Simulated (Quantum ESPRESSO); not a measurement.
Band-structure run, with input and output: CdO2

- system: CdO2 (P-3m1, 3 atoms in the cell)
- method: Kohn-Sham DFT of a periodic cell, r2SCAN, SG15 PBE 1.2, no spin polarisation (Quantum ESPRESSO 7.5)

The structure derives from a Materials Project entry.

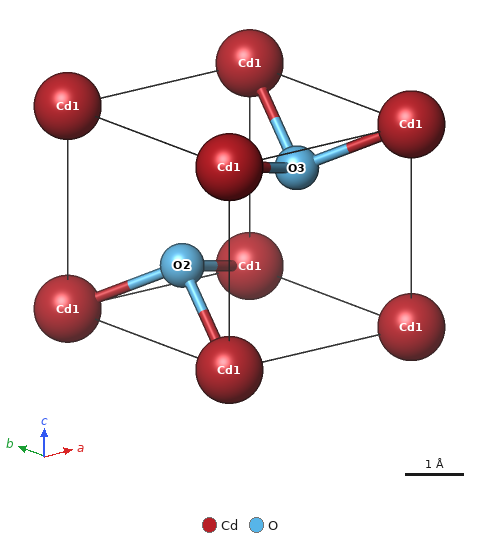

The structure (ball-and-stick view of the cell of the calculation, seen at an oblique angle; atoms are numbered from 1 in the order of the input). An atom can appear more than once, as a periodic image. Near neighbours in the periodic cell (some may lie outside the picture): Cd has 6 O at 2.25 Å; O has 3 Cd at 2.25 Å.

Key numbers

- outcome: converged
- space group (tolerance 0.01 Å): P-3m1 (164)
- electrons treated: 32
- free energy: −5094.3655 eV
- Fermi energy: 6.907 eV
- gap on the k-point mesh: none (metallic)
- pressure: −10.21 GPa
- largest force (length of the vector): 0.348 eV/Å
- hardware: 2 threads of Arm Neoverse V2, 24 GiB of memory available, shared host
- wall time: 5.9 min (CPU time 12 min)
- peak memory: 0.36 GiB

Remarks

Further notes kept with the run: potentials made for another functional. Points of doubt noted for this run: coarse mesh; potentials made for another functional. The cell is under a tension of 10.2 GPa at this level, so it is not at its equilibrium volume.

The input
```
&CONTROL
  calculation = 'scf'
  prefix = 'pwscf'
  outdir = './tmp'
  pseudo_dir = './pseudo'
  tprnfor = .true.
  tstress = .true.
  disk_io = 'low'
/
&SYSTEM
  ibrav = 0
  celldm(1) = 8
  nat = 3
  ntyp = 2
  ecutwfc = 88
  nbnd = 24
  input_dft = 'r2scan'
  occupations = 'smearing'
  smearing = 'fd'
  degauss = 0.00367493
  nosym = .true.
/
&ELECTRONS
  conv_thr = 1d-08
  electron_maxstep = 120
  mixing_beta = 0.5
/
ATOMIC_SPECIES
Cd   112.4140 Cd_ONCV_PBE-1.2.upf
O     15.9990 O_ONCV_PBE-1.2.upf
CELL_PARAMETERS alat
  0.8211402306677   0.0000000000000   0.0000000000000
 -0.4105701153339   0.7111282998097   0.0000000000000
  0.0000000000000   0.0000000000000   0.9798409480166
ATOMIC_POSITIONS crystal
Cd     0.0000000000    0.0000000000    0.0000000000
O      0.3333333333    0.6666666667    0.2442190000
O      0.6666666667    0.3333333333    0.7557810000
K_POINTS automatic
7 7 5 0 0 0
```

File bands.in
```
&CONTROL
  calculation = 'bands'
  prefix = 'pwscf'
  outdir = './tmp'
  pseudo_dir = './pseudo'
  disk_io = 'low'
  verbosity = 'high'
/
&SYSTEM
  ibrav = 0
  celldm(1) = 8
  nat = 3
  ntyp = 2
  ecutwfc = 88
  nbnd = 24
  input_dft = 'r2scan'
  occupations = 'smearing'
  smearing = 'fd'
  degauss = 0.00367493
  nosym = .true.
/
&ELECTRONS
  conv_thr = 1d-08
  electron_maxstep = 120
  mixing_beta = 0.5
  diago_full_acc = .true.
  startingwfc = 'random'
/
ATOMIC_SPECIES
Cd   112.4140 Cd_ONCV_PBE-1.2.upf
O     15.9990 O_ONCV_PBE-1.2.upf
CELL_PARAMETERS alat
  0.8211402306677   0.0000000000000   0.0000000000000
 -0.4105701153339   0.7111282998097   0.0000000000000
  0.0000000000000   0.0000000000000   0.9798409480166
ATOMIC_POSITIONS crystal
Cd     0.0000000000    0.0000000000    0.0000000000
O      0.3333333333    0.6666666667    0.2442190000
O      0.6666666667    0.3333333333    0.7557810000
K_POINTS crystal
60
 0.0000000000  0.0000000000  0.0000000000 1
 0.0714285714  0.0000000000  0.0000000000 1
 0.1428571429  0.0000000000  0.0000000000 1
 0.2142857143  0.0000000000  0.0000000000 1
 0.2857142857  0.0000000000  0.0000000000 1
 0.3571428571  0.0000000000  0.0000000000 1
 0.4285714286  0.0000000000  0.0000000000 1
 0.5000000000  0.0000000000  0.0000000000 1
 0.4583333333  0.0833333333  0.0000000000 1
 0.4166666667  0.1666666667  0.0000000000 1
 0.3750000000  0.2500000000  0.0000000000 1
 0.3333333333  0.3333333333  0.0000000000 1
 0.2916666667  0.2916666667  0.0000000000 1
 0.2500000000  0.2500000000  0.0000000000 1
 0.2083333333  0.2083333333  0.0000000000 1
 0.1666666667  0.1666666667  0.0000000000 1
 0.1250000000  0.1250000000  0.0000000000 1
 0.0833333333  0.0833333333  0.0000000000 1
 0.0416666667  0.0416666667  0.0000000000 1
 0.0000000000  0.0000000000  0.0000000000 1
 0.0000000000  0.0000000000  0.1000000000 1
 0.0000000000  0.0000000000  0.2000000000 1
 0.0000000000  0.0000000000  0.3000000000 1
 0.0000000000  0.0000000000  0.4000000000 1
 0.0000000000  0.0000000000  0.5000000000 1
 0.0625000000  0.0000000000  0.5000000000 1
 0.1250000000  0.0000000000  0.5000000000 1
 0.1875000000  0.0000000000  0.5000000000 1
 0.2500000000  0.0000000000  0.5000000000 1
 0.3125000000  0.0000000000  0.5000000000 1
 0.3750000000  0.0000000000  0.5000000000 1
 0.4375000000  0.0000000000  0.5000000000 1
 0.5000000000  0.0000000000  0.5000000000 1
 0.4583333333  0.0833333333  0.5000000000 1
 0.4166666667  0.1666666667  0.5000000000 1
 0.3750000000  0.2500000000  0.5000000000 1
 0.3333333333  0.3333333333  0.5000000000 1
 0.3000000000  0.3000000000  0.5000000000 1
 0.2666666667  0.2666666667  0.5000000000 1
 0.2333333333  0.2333333333  0.5000000000 1
 0.2000000000  0.2000000000  0.5000000000 1
 0.1666666667  0.1666666667  0.5000000000 1
 0.1333333333  0.1333333333  0.5000000000 1
 0.1000000000  0.1000000000  0.5000000000 1
 0.0666666667  0.0666666667  0.5000000000 1
 0.0333333333  0.0333333333  0.5000000000 1
 0.0000000000  0.0000000000  0.5000000000 1
 0.5000000000  0.0000000000  0.5000000000 1
 0.5000000000  0.0000000000  0.4166666667 1
 0.5000000000  0.0000000000  0.3333333333 1
 0.5000000000  0.0000000000  0.2500000000 1
 0.5000000000  0.0000000000  0.1666666667 1
 0.5000000000  0.0000000000  0.0833333333 1
 0.5000000000  0.0000000000  0.0000000000 1
 0.3333333333  0.3333333333  0.0000000000 1
 0.3333333333  0.3333333333  0.1000000000 1
 0.3333333333  0.3333333333  0.2000000000 1
 0.3333333333  0.3333333333  0.3000000000 1
 0.3333333333  0.3333333333  0.4000000000 1
 0.3333333333  0.3333333333  0.5000000000 1
```

Launch command:
```bash
OMP_NUM_THREADS=1 mpirun -n 2 pw.x -nk 2 -in pw.in > pw.out
OMP_NUM_THREADS=1 mpirun -n 2 pw.x -nk 2 -in bands.in > bands.out
```

Log
```
This program is part of the open-source Quantum ESPRESSO suite
     for quantum simulation of materials; please cite
         "P. Giannozzi et al., J. Phys.:Condens. Matter 21 395502 (2009);
         "P. Giannozzi et al., J. Phys.:Condens. Matter 29 465901 (2017);
         "P. Giannozzi et al., J. Chem. Phys. 152 154105 (2020);
          URL
     in publications or presentations arising from this work. More details at

     IMPORTANT: XC functional enforced from input :
     Exchange-correlation= R2SCAN
                           (   0   0   0   0   0 497 498)
     Any further DFT definition will be discarded
     Please, verify this is what you really want

     K-points division:     npool     =       2
     Subspace diagonalization in iterative solution of the eigenvalue problem:
     a serial algorithm will be used

     G-vector sticks info
     --------------------
     sticks:   dense  smooth     PW     G-vecs:    dense   smooth      PW
     Sum        1039    1039    313                32693    32693    5401

     Using Slab Decomposition

     bravais-lattice index     =            0
     lattice parameter (alat)  =       8.0000  a.u.
     unit-cell volume          =     292.9482 (a.u.)^3
     number of atoms/cell      =            3
     number of atomic types    =            2
     number of electrons       =        32.00
     number of Kohn-Sham states=           24
     kinetic-energy cutoff     =      88.0000  Ry
     charge density cutoff     =     352.0000  Ry
     scf convergence threshold =      1.0E-08
     mixing beta               =       0.5000
     number of iterations used =            8  plain     mixing
     Exchange-correlation= R2SCAN
                           (   0   0   0   0   0 497 498)

     celldm(1)=   8.000000  celldm(2)=   0.000000  celldm(3)=   0.000000
     celldm(4)=   0.000000  celldm(5)=   0.000000  celldm(6)=   0.000000

     crystal axes: (cart. coord. in units of alat)
               a(1) = (   0.821140   0.000000   0.000000 )
               a(2) = (  -0.410570   0.711128   0.000000 )
               a(3) = (   0.000000   0.000000   0.979841 )

     reciprocal axes: (cart. coord. in units 2 pi/alat)
               b(1) = (  1.217819  0.703108 -0.000000 )
               b(2) = (  0.000000  1.406216  0.000000 )
               b(3) = (  0.000000 -0.000000  1.020574 )

     PseudoPot. # 1 for Cd read from file:
     Cd_ONCV_PBE-1.2.upf
     Pseudo is Norm-conserving, Zval = 20.0
     Generated using ONCVPSP code by D. R. Hamann
     Using radial grid of  602 points,  6 beta functions with:
                l(1) =   0
                l(2) =   0
                l(3) =   1
                l(4) =   1
                l(5) =   2
                l(6) =   2

     PseudoPot. # 2 for O  read from file:
     O_ONCV_PBE-1.2.upf
     Pseudo is Norm-conserving, Zval =  6.0
     Generated using ONCVPSP code by D. R. Hamann
     Using radial grid of  602 points,  4 beta functions with:
                l(1) =   0
                l(2) =   0
                l(3) =   1
                l(4) =   1

     atomic species   valence    mass     pseudopotential
     Cd               20.00   112.41400     Cd( 1.00)
     O                 6.00    15.99900     O ( 1.00)

     No symmetry found

   Cartesian axes

     site n.     atom                  positions (alat units)
         1        Cd     tau(   1) = (   0.0000000   0.0000000   0.0000000  )
         2        O      tau(   2) = (  -0.0000000   0.4740855   0.2392958  )
         3        O      tau(   3) = (   0.4105701   0.2370428   0.7405452  )

     number of k points=   123  Fermi-Dirac smearing, width (Ry)=  0.0037

     Number of k-points >= 100: set verbosity='high' to print them.

     Dense  grid:    32693 G-vectors     FFT dimensions: (  40,  40,  48)

     WARNING: libxc functional with ID  497 depends
      on external parameters: check the user_guide of
      QE if you need to modify them or to check their
      default values.

     WARNING: libxc functional with ID  498 depends
      on external parameters: check the user_guide of
      QE if you need to modify them or to check their
      default values.

     Initial potential from superposition of free atoms

     starting charge      31.9637, renormalised to      32.0000
     Starting wfcs are random

     Self-consistent Calculation

     iteration #  1     ecut=    88.00 Ry     beta= 0.50
     Davidson diagonalization with overlap
     ethr =  1.00E-02,  avg # of iterations =  9.0

     total energy              =    -374.12730174 Ry
     estimated scf accuracy    <      40.54586497 Ry

     iteration #  2     ecut=    88.00 Ry     beta= 0.50
     Davidson diagonalization with overlap
     ethr =  1.00E-02,  avg # of iterations =  1.0

     total energy              =    -374.29447020 Ry
     estimated scf accuracy    <       5.92236286 Ry

     iteration #  3     ecut=    88.00 Ry     beta= 0.50
     Davidson diagonalization with overlap
     ethr =  1.00E-02,  avg # of iterations =  1.0

     total energy              =    -374.36345701 Ry
     estimated scf accuracy    <       3.92183951 Ry

     iteration #  4     ecut=    88.00 Ry     beta= 0.50
     Davidson diagonalization with overlap
     ethr =  1.00E-02,  avg # of iterations =  1.0

     total energy              =    -374.42851883 Ry
     estimated scf accuracy    <       0.00478002 Ry

     iteration #  5     ecut=    88.00 Ry     beta= 0.50
     Davidson diagonalization with overlap
     ethr =  1.49E-05,  avg # of iterations =  3.8

     total energy              =    -374.42879329 Ry
     estimated scf accuracy    <       0.00241062 Ry

     iteration #  6     ecut=    88.00 Ry     beta= 0.50
     Davidson diagonalization with overlap
     ethr =  7.53E-06,  avg # of iterations =  1.1

     total energy              =    -374.42883090 Ry
     estimated scf accuracy    <       0.00691541 Ry

     iteration #  7     ecut=    88.00 Ry     beta= 0.50
     Davidson diagonalization with overlap
     ethr =  7.53E-06,  avg # of iterations =  1.0

     total energy              =    -374.42895434 Ry
     estimated scf accuracy    <       0.00003613 Ry

     iteration #  8     ecut=    88.00 Ry     beta= 0.50
     Davidson diagonalization with overlap
     ethr =  1.13E-07,  avg # of iterations =  1.3

     total energy              =    -374.42895465 Ry
     estimated scf accuracy    <       0.00002811 Ry

     iteration #  9     ecut=    88.00 Ry     beta= 0.50
     Davidson diagonalization with overlap
     ethr =  8.78E-08,  avg # of iterations =  1.0

     total energy              =    -374.42895548 Ry
     estimated scf accuracy    <       0.00001606 Ry

     iteration # 10     ecut=    88.00 Ry     beta= 0.50
     Davidson diagonalization with overlap
     ethr =  5.02E-08,  avg # of iterations =  1.0

     total energy              =    -374.42895573 Ry
     estimated scf accuracy    <       0.00000006 Ry

     iteration # 11     ecut=    88.00 Ry     beta= 0.50
     Davidson diagonalization with overlap
     ethr =  1.77E-10,  avg # of iterations =  1.0

     total energy              =    -374.42895573 Ry
     estimated scf accuracy    <       0.00000002 Ry

     iteration # 12     ecut=    88.00 Ry     beta= 0.50
     Davidson diagonalization with overlap
     ethr =  6.38E-11,  avg # of iterations =  1.0

     End of self-consistent calculation

     Number of k-points >= 100: set verbosity='high' to print the bands.

     the Fermi energy is     6.9073 ev

!    total energy              =    -374.42895573 Ry
     estimated scf accuracy    <          3.4E-10 Ry
     smearing contrib. (-TS)   =      -0.00310679 Ry
     internal energy E=F+TS    =    -374.42584894 Ry

     The total energy is F=E-TS. E is the sum of the following terms:
     one-electron contribution =    -202.14647008 Ry
     hartree contribution      =     110.28065880 Ry
     xc contribution           =     -41.36191225 Ry
     ewald contribution        =    -241.19812541 Ry

     convergence has been achieved in  12 iterations

     Forces acting on atoms (cartesian axes, Ry/au):

     atom    1 type  1   force =    -0.00000000   -0.00000007    0.00000245
     atom    2 type  2   force =    -0.00000001    0.00000006   -0.01355434
     atom    3 type  2   force =     0.00000002    0.00000001    0.01355189

     Total force =     0.019167     Total SCF correction =     0.000015

     Computing stress (Cartesian axis) and pressure

          total   stress  (Ry/bohr**3)                   (kbar)     P=     -102.09
  -0.00072485  -0.00000000  -0.00000000         -106.63       -0.00       -0.00
  -0.00000000  -0.00072485  -0.00000000           -0.00     -106.63       -0.00
  -0.00000000  -0.00000000  -0.00063219           -0.00       -0.00      -93.00

=------------------------------------------------------------------------------=
   JOB DONE.
=------------------------------------------------------------------------------=
```

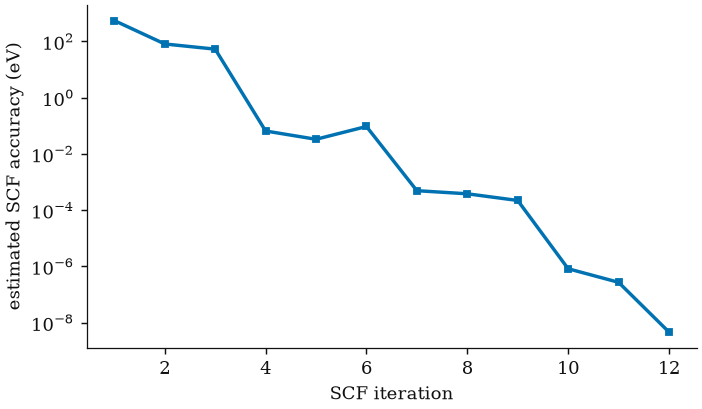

Convergence of the self-consistent field: estimated SCF accuracy against the iteration. The field takes 12 iterations in all.

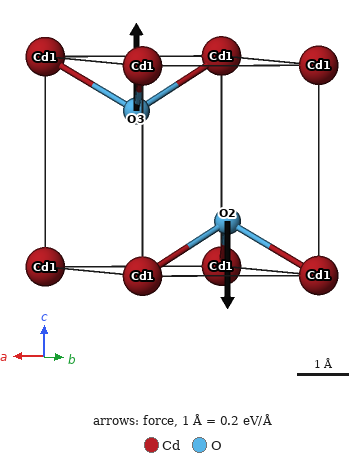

Forces on the atoms as black arrows (ball-and-stick view of the cell of the calculation, seen at an oblique angle; atoms are numbered from 1 in the order of the input). The largest act on O2, O3 (0.35 eV/Å). The geometry is not a stationary point of this energy.
